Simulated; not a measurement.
A series of calculations on MoN₂

## 1. Relaxation

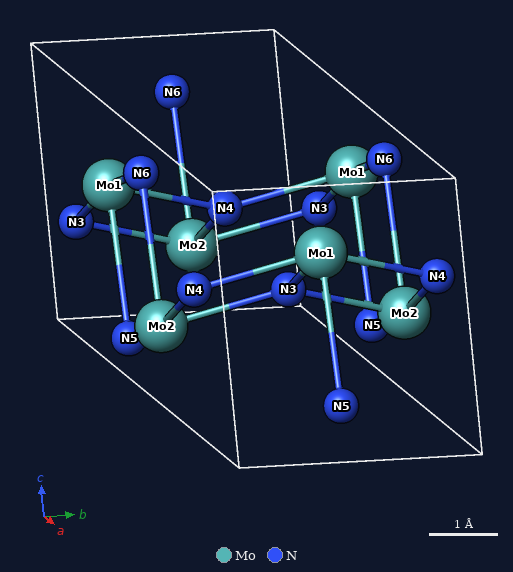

Solid MoN₂ (set up in C2/m) (coarse preliminary run), before the relaxation. The picture is a ball-and-stick view of the conventional cell (2 times the calculation's cell), seen slightly off an axis. Lengths and directions refer to the drawn axes.

All numbers below come from DFT PBEsol, scalar-relativistic, plane waves, PAW.

Input file:
```yaml
crystal:
  lattice:
    - [5.364707, -1.869004, 0.0]
    - [5.364707, 1.869004, 0.0]
    - [-1.585762, 0.0, 3.873205]
  atoms:
    - { symbol: Mo, position: [0.383154, 0.383154, 0.692157] }
    - { symbol: Mo, position: [0.616846, 0.616846, 0.307843] }
    - { symbol: "N", position: [0.166595, 0.166595, 0.44347] }
    - { symbol: "N", position: [0.833405, 0.833405, 0.55653] }
    - { symbol: "N", position: [0.415005, 0.415005, 0.155088] }
    - { symbol: "N", position: [0.584995, 0.584995, 0.844912] }
basis:
  ecutwfc: 420
kpoints:
  mp_grid: { grid: [6, 6, 6] }
hamiltonian:
  xc: pbesol
scf:
  occupations: { method: gaussian, width: 0.1 }
output:
  forces: true
  stress: true
  eigenvalues: true
relax:
  adjacent_minimum: "off"
  f_tol: 0.05
  max_steps: 80
  cell: { stress_tol: 0.5 }
```

Run as
```bash
dft run input.yaml --threads 1 --pin off --max-ram 2560MiB --backend cpu --events-out ev --progress --plain --runs-dir out
```

### Where does the relaxation end?

Over 18 accepted moves (23 points after the start) the energy falls by 56.5 meV per atom. The largest force component goes from 0.44 to 0.032 eV/Å. Pressure: −9.64 GPa at the start and 0.04 GPa at the end. The line search rejected the trial steps at points 11, 17 of the run, counted from 0. At 3 points the geometry stayed and the basis and grid were re-selected for the new cell (energy shift of 3.9 meV per atom at most each time). The largest moves relative to the cell, 0.70 Å, are those of N3 and N4. N4 goes roughly along [−1 0 3]. Largest moves by element: N 0.70 Å, Mo 0.11 Å. The volume changes by −10.8 %, with a 10.729 → 10.748 Å (+0.2 %), b 3.738 → 3.517 Å (−5.9 %), c 4.185 → 3.722 Å (−11.1 %), β 112.3° → 99.9°. Some distances before and after: Mo1–Mo2 2.834 → 3.268 Å, Mo1–N5 2.398 → 1.980 Å, Mo1–N5 (another image) 1.835 → 2.003 Å, Mo1–N4 1.967 → 1.914 Å. Among the angles between lasting bonds that change: N4–Mo2–N6 104.2° → 142.2°, N6–Mo2–N6 162.5° → 138.3°, Mo1–N5–Mo1 162.5° → 138.3°. The space group stays C2/m (No. 12).

The end point in the same view:

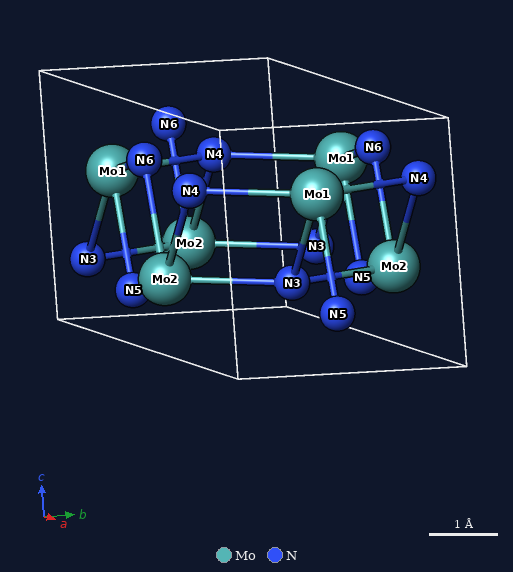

## 2. Relaxation

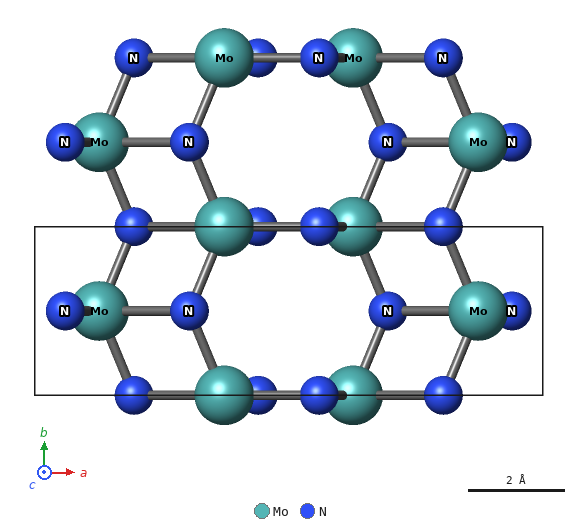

This is the input geometry for a relaxation of a crystal of MoN2 (set up in C2/m). A ball-and-stick model of the conventional cell (2 times the calculation's cell), repeated 1 × 2 × 1 with one cell outlined, seen along the c axis. Lengths and directions refer to the drawn axes.

Method: DFT PBEsol, scalar-relativistic, plane waves, PAW.

Input file:
```yaml
crystal:
  lattice:
    - [5.3320825074, -1.7585566866, 0.6698198982]
    - [5.3320825074, 1.7585566866, 0.6698198982]
    - [-1.092522675, 0.0, 3.5584429727]
  atoms:
    - { symbol: Mo, position: [0.3730831522, 0.3730831522, 0.6872593228] }
    - { symbol: Mo, position: [0.6269168478, 0.6269168478, 0.3127406772] }
    - { symbol: "N", position: [0.1954725002, 0.1954725002, 0.2893807431] }
    - { symbol: "N", position: [0.8045274998, 0.8045274998, 0.7106192569] }
    - { symbol: "N", position: [0.439997347, 0.439997347, 0.2237833115] }
    - { symbol: "N", position: [0.560002653, 0.560002653, 0.7762166885] }
basis:
  ecutwfc: 420
kpoints:
  mp_grid: { grid: [10, 10, 10] }
hamiltonian:
  xc: pbesol
scf:
  occupations: { method: gaussian, width: 0.1 }
output:
  forces: true
  stress: true
  eigenvalues: true
relax:
  adjacent_minimum: "off"
  f_tol: 0.005
  max_steps: 80
  cell: { stress_tol: 0.05 }
```

Launched with:
```bash
dft run input.yaml --threads 1 --pin off --max-ram 2560MiB --backend cpu --events-out ev --progress --plain --runs-dir out
```

Where does the relaxation end?

Answer. After 4 accepted moves (6 points after the start) the energy has fallen by 0.2 meV per atom. The largest force component goes from 0.054 to 0.00073 eV/Å. The pressure goes from 0.06 to 0.00 GPa. The SCF was repeated twice at an unchanged geometry on a basis and grid sized afresh for the cell, which shifted the energy by less than 0.05 meV per atom at most. The largest moves relative to the cell, 0.005 Å, are those of Mo1 and Mo2. Mo2 goes along −a. By element the largest moves are Mo 0.005 Å, N 0.004 Å. The drawn cell changes at constant volume: a 10.748 → 10.798 Å (+0.5 %), b 3.517 → 3.504 Å (−0.4 %), c 3.722 → 3.718 Å (−0.1 %). Among the contacts that change: Mo1–N3 2.206 → 2.214 Å. The space group stays C2/m (No. 12).

## 3. Scan

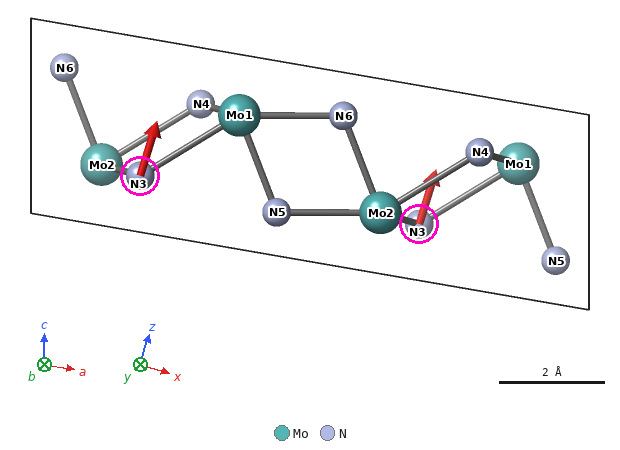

A scan of solid MoN$_{2}$ (C2/m): N3 (one in each cell of 6 atoms) is moved along Cartesian [0 0 1], all else fixed. The picture shows the reference cell. The red arrows give the direction of positive displacement. The ringed atoms are those of the scanned coordinate. Style: ball-and-stick. Shown: the conventional cell (2 times the calculation's cell), along the b axis. Lengths and directions refer to the drawn axes.

Theory: DFT PBEsol, scalar-relativistic, plane waves, PAW. Set-up: plane-wave cutoff 420 eV; k-point mesh 14 × 14 × 14; occupations gaussian; smearing width 0.15 eV; no spin polarisation. Energies (free energies at the smearing named) are counted from the relaxed crystal.

Input file:
```yaml
crystal:
  lattice:
    - [5.3561408333, -1.7518845925, 0.6796916802]
    - [5.3561408333, 1.7518845925, 0.6796916802]
    - [-1.0903625253, 0.0, 3.5544505717]
  atoms:
    - { symbol: Mo, position: [0.3735367717, 0.3735367717, 0.6871860311] }
    - { symbol: Mo, position: [0.6264632283, 0.6264632283, 0.3128139689] }
    - { symbol: "N", position: [0.1958566004, 0.1958566004, 0.2891546277] }
    - { symbol: "N", position: [0.8041433996, 0.8041433996, 0.7108453723] }
    - { symbol: "N", position: [0.440168659, 0.440168659, 0.2231490438] }
    - { symbol: "N", position: [0.559831341, 0.559831341, 0.7768509562] }
basis:
  ecutwfc: 420
kpoints:
  mp_grid: { grid: [14, 14, 14] }
hamiltonian:
  xc: pbesol
scf:
  occupations: { method: gaussian, width: 0.15 }
output:
  forces: true
  stress: true
  eigenvalues: true
  write_density: true
  write_potential: true
  elf: true
  volumetric_format: npy
```

Launched with:
```bash
dft run input.yaml --threads 1 --pin off --max-ram 2560MiB --backend cpu --events-out ev --progress --plain --runs-dir out
```

Q: Give the energy at each point (the displacement: −0.60, −0.30, 0.00, 0.15, 0.45, 0.60 Å).

A:
```
displacement (Å)  E − E(ref) (meV/cell)
           −0.60                    944
           −0.30                    250
            0.00                      0
            0.15                     79
            0.45                    850
            0.60                   1625
```

The lowest computed point lies at the displacement 0.00 Å (0 meV/cell). The end points stand at 944 meV/cell (−0.60 Å) and 1625 meV/cell (0.60 Å). The curvature at zero is about 7 eV/Å². The well is lopsided: at ±0.60 Å the energy is 1.7 times higher on the positive side. At the highest point the shortest interatomic distance is 1.81 Å, against 1.91 Å in the reference. The distortion takes the space group from C2/m to Cm.

The computed profile:

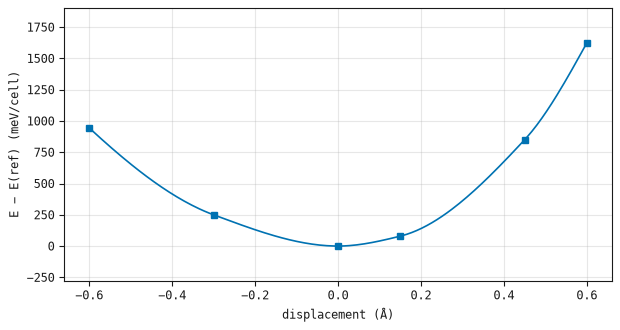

## 4. Scan

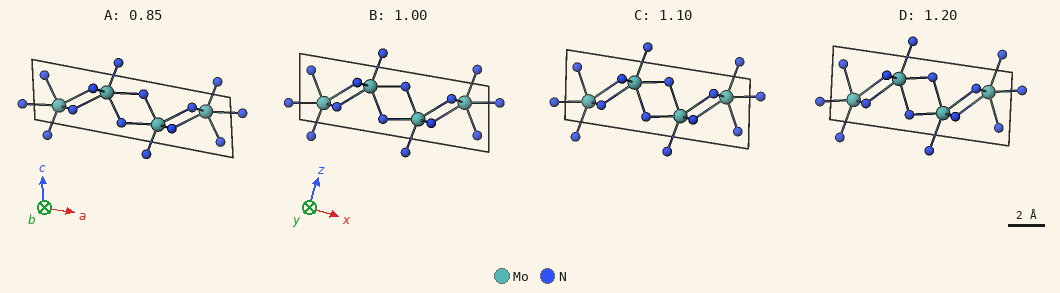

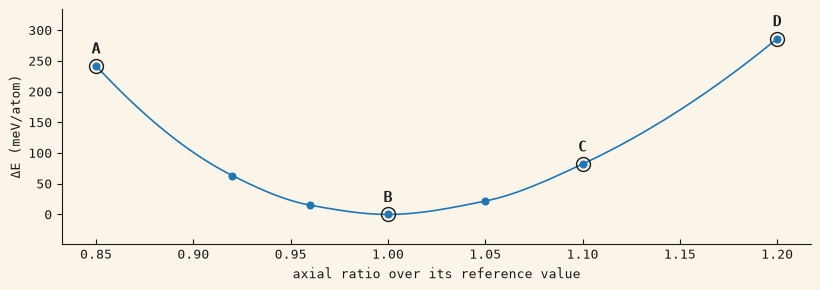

A crystal of MoN$_{2}$ (C2/m): the ratio of the cell's length along z to its lengths across, counted as 1 for the reference, is changed at fixed volume (a c/a path), with the atoms kept at their fractional coordinates. x, y and z are the Cartesian axes of the input. The lettered frames are marked on the plot. A ball-and-stick model of the conventional cell (2 times the calculation's cell), repeated 1 × 1 × 1 with one cell outlined, seen along the b axis. Lengths and directions refer to the drawn axes.

All numbers below come from DFT PBEsol, scalar-relativistic, plane waves, PAW. Set-up: plane-wave cutoff 420 eV; k-point mesh 16 × 16 × 14; occupations gaussian; smearing width 0.15 eV; no spin polarisation. Energies (free energies at the smearing named) are counted from the relaxed crystal.

**Describe the profile.**

Of the computed points the lowest is at the relative ratio 1.00, 0.0 meV/atom. The distortion keeps the space group C2/m. At the relative ratio 1.20 the cell of the drawing goes a 10.798 → 10.197 Å, b 3.504 → 3.297 Å, c 3.718 → 4.143 Å, β 99.8° → 95.7°.

Wall times with 6 atoms in the input, where recorded: PBEsol single point (13 runs), 33 to 57 s each; PBEsol cell relaxation (2 runs), 75 to 76 s each. They ran on one thread of AMD EPYC 9R45 (Zen 5). The times give a sense of scale, and aren't a controlled comparison. The hosts were shared with other jobs. The program was a development build.
